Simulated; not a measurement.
# ZnO: one change and its effect

System: ZnO (Pm, 8 atoms in the cell).
Method of run A: DFT PBEsol, scalar-relativistic, plane waves, PAW, no spin polarisation.

The structure derives from a Materials Project entry. Text and figures count atoms from 1; the logs count them from 0 in places.

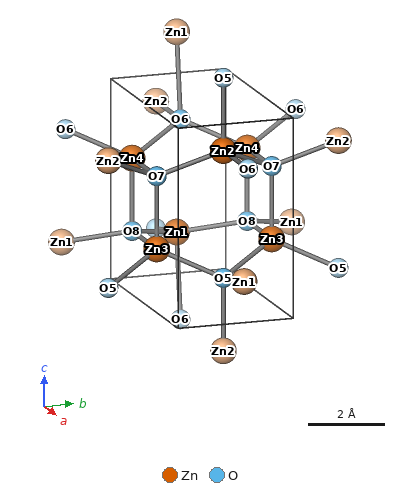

**Figure 1.** The input geometry (ball-and-stick view of the cell of the calculation, set on other vectors, seen slightly off an axis; neighbours outside the cell are drawn fainter; atoms are numbered from 1 in the order of the input).

## Input, run A
```yaml
crystal:
  lattice:
    - [5.5134901101, 0.0, 0.0]
    - [0.0, 5.5134901101, 0.0]
    - [0.0, 0.0, 3.2424998536]
  atoms:
    - { symbol: Zn, position: [0.1243640404, 0.2397893138, 0.5] }
    - { symbol: Zn, position: [0.8179233229, 0.8179233229, 0.5] }
    - { symbol: Zn, position: [0.6820766771, 0.3179233229, 0.0] }
    - { symbol: Zn, position: [0.3179233229, 0.6820766771, 0.0] }
    - { symbol: O, position: [0.8179728436, 0.1820271564, 0.5] }
    - { symbol: O, position: [0.1820271564, 0.8179728436, 0.5] }
    - { symbol: O, position: [0.6820271564, 0.6820271564, 0.0] }
    - { symbol: O, position: [0.3179728436, 0.3179728436, 0.0] }
basis:
  ecutwfc: 420
kpoints:
  mp_grid: { grid: [6, 6, 8] }
hamiltonian:
  xc: pbesol
scf:
  occupations: { method: gaussian, width: 0.05 }
output:
  forces: true
  stress: true
  eigenvalues: true
```

Command:
```bash
dft run input.yaml --threads 2 --pin off --max-ram 5120MiB --backend cpu --events-out ev --progress --plain --runs-dir out
```

Hardware: 2 threads of Intel Xeon @ 2.70GHz, 189 GiB of memory available, shared host.

## Output, shortened to warnings, some set-up lines, iterations and results (run A)
```
Basis set: ecut = 420 eV, 1919 PW (Γ), exchange–correlation on 80×80×48 points (8 copies of the dense FFT grid, shifted against one another)
Symmetry: 2 space group operations
k-points: 100 of 288 (time reversal used)
Initial density: superposition of atomic densities (neutral atoms: chi_scale 0, normalization atom), corrected by the library's trained network
[...]
SCF iter   1: F=—  HF=-15367.599409 eV  |F-HF|=—  |Δ(HF+E_count)|=         —  Δρ=1.51e-2  dr2=1.84e-1  ethr=1.77e-3  ⟨swp⟩=6.4  Hψ=17461  notcnv=0  defer=3
SCF iter   2: F=—  HF=-15367.551838 eV  |F-HF|=—  |Δ(HF+E_count)|=   4.76e-2  Δρ=2.21e-3  dr2=2.13e-3  ethr=2.55e-4  ⟨swp⟩=2.3  Hψ=9100  notcnv=0  defer=280
SCF iter   3: F=—  HF=-15367.551806 eV  |F-HF|=—  |Δ(HF+E_count)|=   3.16e-5  Δρ=1.05e-3  dr2=7.95e-4  ethr=2.96e-6  ⟨swp⟩=2.0  Hψ=7424  notcnv=0  defer=180
SCF iter   4: F=—  HF=-15367.551937 eV  |F-HF|=—  |Δ(HF+E_count)|=   1.31e-4  Δρ=9.03e-4  dr2=5.99e-4  ethr=1.10e-6  ⟨swp⟩=2.0  Hψ=7687  notcnv=0  defer=180
SCF iter   5: F=—  HF=-15367.551811 eV  |F-HF|=—  |Δ(HF+E_count)|=   1.26e-4  Δρ=1.89e-4  dr2=4.10e-5  ethr=8.32e-7  ⟨swp⟩=2.0  Hψ=7152  notcnv=0  defer=180
SCF iter   6: F=—  HF=-15367.551739 eV  |F-HF|=—  |Δ(HF+E_count)|=   7.21e-5  Δρ=1.14e-4  dr2=1.04e-5  ethr=5.69e-8  ⟨swp⟩=2.0  Hψ=7720  notcnv=0  defer=180
SCF iter   7: F=—  HF=-15367.551738 eV  |F-HF|=—  |Δ(HF+E_count)|=   1.34e-6  Δρ=1.95e-5  dr2=3.80e-7  ethr=1.44e-8  ⟨swp⟩=2.0  Hψ=7448  notcnv=0  defer=180
SCF iter   8: F=—  HF=-15367.551738 eV  |F-HF|=—  |Δ(HF+E_count)|=   4.13e-7  Δρ=1.25e-5  dr2=1.61e-7  ethr=1.39e-10  ⟨swp⟩=7.7  Hψ=19156  notcnv=0
SCF iter   9: F=-15367.551738 eV  HF=-15367.551738 eV  |F-HF|=5.17e-8  |Δ(HF+E_count)|=   5.76e-8  Δρ=9.03e-6  dr2=7.48e-8  ethr=1.39e-10  ⟨swp⟩=4.4  Hψ=16141  notcnv=0
SCF 1 converged in 9 iterations: F = -15367.551738 eV  dr2 = 7.48e-8
SCF converged after 9 iterations
Free energy (F): -15367.551738 eV
Harris-Foulkes:  -15367.551738 eV  (|F-HF|=5.17e-8)
Internal energy: -15367.551738 eV  (E = F + TS)
E sigma→0 (E₀):  -15367.551738 eV
Fermi energy:    7.127205 eV
--- Per-component energies (eV) ---
  E_band       = 82.579323
  E_kinetic    = 1221.928498
  E_local      = -8359.685301  (includes V_loc(G=0)·N_el)
  E_nonlocal   = 2675.083057
  E_hartree    = 3437.793799
  E_xc         = -830.284838
  E_vxc        = -579.295081  (∫ρ·V_xc dr)
  E_paw        = -7787.428393  (= ΣΔE_a)
  E_vpaw       = -1751.055224  (= ΣTr[D̂ρ^β])
  E_aug_tail   = 0.008225  (compensation charges beyond the density's cutoff)
  E_ewald      = -5728.297357
  E_core_change = 3.330571  (= ΣΔE_core)
  E_smearing   = -0.000000  (= −TS)
  E_closure    = 0.000000  (closes the sum)
  Σ components = -15367.551738   (vs F -15367.551738, Δ=0.00e0)
--- Forces (eV/Å), atoms counted from 1 ---
  atom   1  Zn     4.79063890    -0.11334229     0.00000000
  atom   2  Zn     0.47875388    -0.34730216     0.00000000
  atom   3  Zn    -0.96019966     0.27881121     0.00000000
  atom   4  Zn    -0.26556963     0.56988661     0.00000000
  atom   5  O     -3.45164168    -0.35390452     0.00000000
  atom   6  O     -0.34331432     0.10553347     0.00000000
  atom   7  O      0.14993673    -0.08905585     0.00000000
  atom   8  O     -0.39862191    -0.05061892     0.00000000
  max |Σ_I F_I| component: 1.77e-5 eV/Å
--- Stress (GPa, compression-positive) ---
        8.490533       1.747796       0.000000
        1.747796      -0.540049       0.000000
        0.000000       0.000000      -1.217599
  P = ⅓ Tr σ = 2.2443 GPa (22.443 kbar)
```

Run B used a changed input.

## The two runs side by side

```csv
quantity,run A,run B
outcome,converged,converged
free energy per atom (eV),−1920.9440,−1921.0246
gap on the mesh (eV),0.58,0.69
pressure (GPa),2.24,0.21
largest force (eV/Å),4.792,1.038
SCF iterations,9,8
irreducible k-points,100,100
plane waves at Γ,1919,1919
wall time (shared host),30 s,29 s
```

Which change of the input explains these differences?

The change (lines with − go, lines with + come):
```diff
-    - { symbol: Zn, position: [0.1243640404, 0.2397893138, 0.5] }
+    - { symbol: Zn, position: [0.1628391315, 0.2013142227, 0.5] }
```

With the same functional and potentials, run B lies 80.6 meV per atom lower. The gap on the mesh goes from 0.58 to 0.69 eV. The pressure goes from 2.24 to 0.21 GPa. The largest force goes from 4.792 to 1.038 eV/Å. The SCF takes 8 iterations against 9.

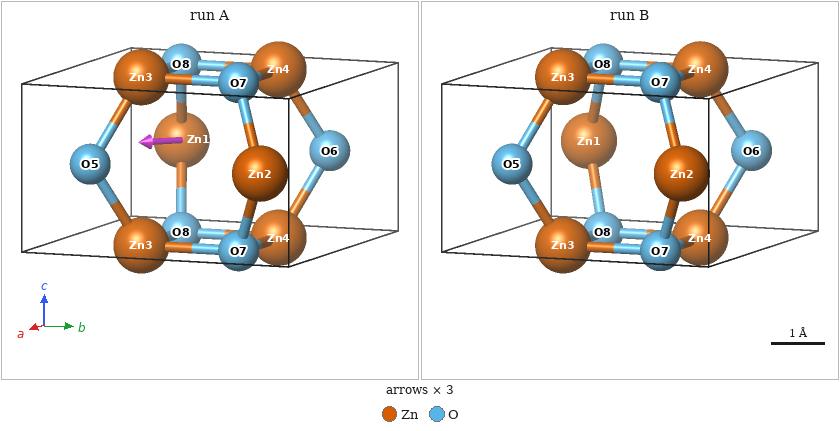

**Figure 2.** The two input geometries at one scale (ball-and-stick view of the cell of the calculation, seen slightly off an axis). The pink arrows on the first give the shifts of the atoms relative to the cell, magnified 3 times. Zn1 moves most: 0.30 Å. O stays in place. The cell doesn't change. Among the contacts that change: Zn1–O6 2.347 → 2.116 Å, Zn1–O5 1.719 → 1.904 Å, Zn1–O8 1.988 → 1.943 Å.

## Output, shortened to warnings, some set-up lines, iterations and results (run B)
```
Basis set: ecut = 420 eV, 1919 PW (Γ), exchange–correlation on 80×80×48 points (8 copies of the dense FFT grid, shifted against one another)
Symmetry: 2 space group operations
k-points: 100 of 288 (time reversal used)
Initial density: superposition of atomic densities (neutral atoms: chi_scale 0, normalization atom), corrected by the library's trained network
[...]
SCF iter   1: F=—  HF=-15368.245156 eV  |F-HF|=—  |Δ(HF+E_count)|=         —  Δρ=1.52e-2  dr2=1.88e-1  ethr=1.77e-3  ⟨swp⟩=6.2  Hψ=16846  notcnv=0  defer=4
SCF iter   2: F=—  HF=-15368.196687 eV  |F-HF|=—  |Δ(HF+E_count)|=   4.85e-2  Δρ=2.12e-3  dr2=1.83e-3  ethr=2.60e-4  ⟨swp⟩=2.6  Hψ=9234  notcnv=0  defer=272
SCF iter   3: F=—  HF=-15368.196719 eV  |F-HF|=—  |Δ(HF+E_count)|=   3.12e-5  Δρ=1.05e-3  dr2=7.56e-4  ethr=2.55e-6  ⟨swp⟩=2.2  Hψ=7668  notcnv=0  defer=172
SCF iter   4: F=—  HF=-15368.196852 eV  |F-HF|=—  |Δ(HF+E_count)|=   1.33e-4  Δρ=8.16e-4  dr2=4.27e-4  ethr=1.05e-6  ⟨swp⟩=2.0  Hψ=7005  notcnv=0  defer=172
SCF iter   5: F=—  HF=-15368.196747 eV  |F-HF|=—  |Δ(HF+E_count)|=   1.05e-4  Δρ=1.74e-4  dr2=3.61e-5  ethr=5.92e-7  ⟨swp⟩=2.0  Hψ=7249  notcnv=0  defer=172
SCF iter   6: F=—  HF=-15368.196746 eV  |F-HF|=—  |Δ(HF+E_count)|=   7.86e-7  Δρ=9.38e-5  dr2=7.35e-6  ethr=5.01e-8  ⟨swp⟩=2.0  Hψ=7728  notcnv=0  defer=172
SCF iter   7: F=—  HF=-15368.196745 eV  |F-HF|=—  |Δ(HF+E_count)|=   7.86e-7  Δρ=1.73e-5  dr2=2.35e-7  ethr=1.02e-8  ⟨swp⟩=2.0  Hψ=7547  notcnv=0  defer=172
SCF iter   8: F=-15368.196746 eV  HF=-15368.196746 eV  |F-HF|=5.50e-8  |Δ(HF+E_count)|=   2.98e-7  Δρ=7.12e-6  dr2=5.97e-8  ethr=1.39e-10  ⟨swp⟩=7.3  Hψ=17950  notcnv=0
SCF 1 converged in 8 iterations: F = -15368.196746 eV  dr2 = 5.97e-8
SCF converged after 8 iterations
Free energy (F): -15368.196746 eV
Harris-Foulkes:  -15368.196746 eV  (|F-HF|=5.50e-8)
Internal energy: -15368.196746 eV  (E = F + TS)
E sigma→0 (E₀):  -15368.196746 eV
Fermi energy:    7.086432 eV
--- Per-component energies (eV) ---
  E_band       = 87.733351
  E_kinetic    = 1221.340809
  E_local      = -8311.134719  (includes V_loc(G=0)·N_el)
  E_nonlocal   = 2676.054606
  E_hartree    = 3416.949155
  E_xc         = -829.855847
  E_vxc        = -578.787292  (∫ρ·V_xc dr)
  E_paw        = -7788.869379  (= ΣΔE_a)
  E_vpaw       = -1753.656190  (= ΣTr[D̂ρ^β])
  E_aug_tail   = 0.008266  (compensation charges beyond the density's cutoff)
  E_ewald      = -5756.020208
  E_core_change = 3.330571  (= ΣΔE_core)
  E_smearing   = -0.000000  (= −TS)
  E_closure    = -0.000000  (closes the sum)
  Σ components = -15368.196746   (vs F -15368.196746, Δ=0.00e0)
--- Forces (eV/Å), atoms counted from 1 ---
  atom   1  Zn     0.93416465    -0.45356742     0.00000000
  atom   2  Zn     0.15872050    -0.13606600     0.00000000
  atom   3  Zn    -0.28819511     0.10208489     0.00000000
  atom   4  Zn    -0.09332280     0.23673614     0.00000000
  atom   5  O     -0.59507865     0.06172512     0.00000000
  atom   6  O     -0.11672167     0.24196711     0.00000000
  atom   7  O      0.04264025    -0.04200459     0.00000000
  atom   8  O     -0.04221440    -0.01086837     0.00000000
  max |Σ_I F_I| component: 7.22e-6 eV/Å
--- Stress (GPa, compression-positive) ---
        1.718479       0.121165       0.000000
        0.121164      -0.855617       0.000000
        0.000000       0.000000      -0.222855
  P = ⅓ Tr σ = 0.2133 GPa (2.133 kbar)
```
